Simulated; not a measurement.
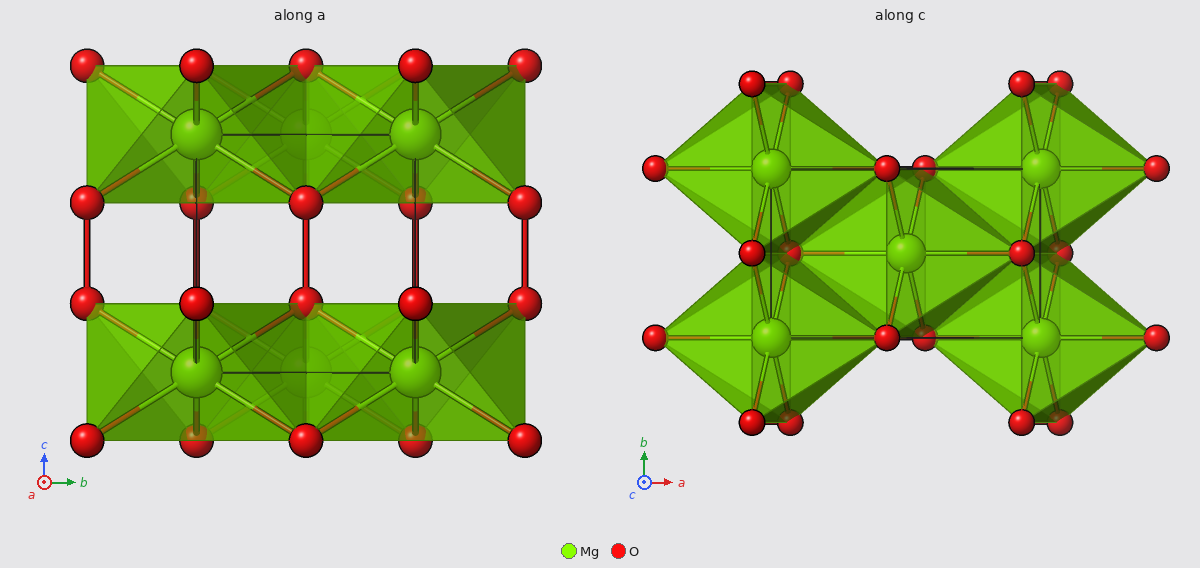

Drawn in the polyhedral manner and seen along the a axis and along the c axis. One conventional unit cell is framed, with atoms on its boundary repeated. Some neighbours outside the box are added.

MgO2, space group C2/m (No. 12), a = 5.49 Å, b = 3.17 Å, c = 3.75 Å, α = 90.00°, β = 113.33°, γ = 90.00°.

Results below were computed with DFT PBEsol, scalar-relativistic, plane waves, PAW; the settings were plane-wave cutoff 420 eV, k-points about 0.20 Å⁻¹ apart, Gaussian smearing of 0.05 eV, no spin polarisation.

**How large a gap does the method give, if there is one?**

A semiconductor at this level, with a gap of 2.31 eV on the k-mesh (the true edges may lie between mesh points, so the gap can be somewhat smaller).

**What is the computed pressure?**

The computed pressure is 1.1 GPa (compressed: it would expand). The stress isn't hydrostatic: its largest component is 7.1 GPa in size.

The structure comes from a structure listed in the Materials Project. The cell was then strained or its atoms displaced on purpose. It went into a calculation with the program.

Time and hardware: the PBEsol single point behind this (3 atoms in its input) took 6.6 s on one thread of Intel Xeon Platinum 8488C (Sapphire Rapids), with a peak memory of 0.5 GiB. The host was shared, so the time is rough. The program was a development build.
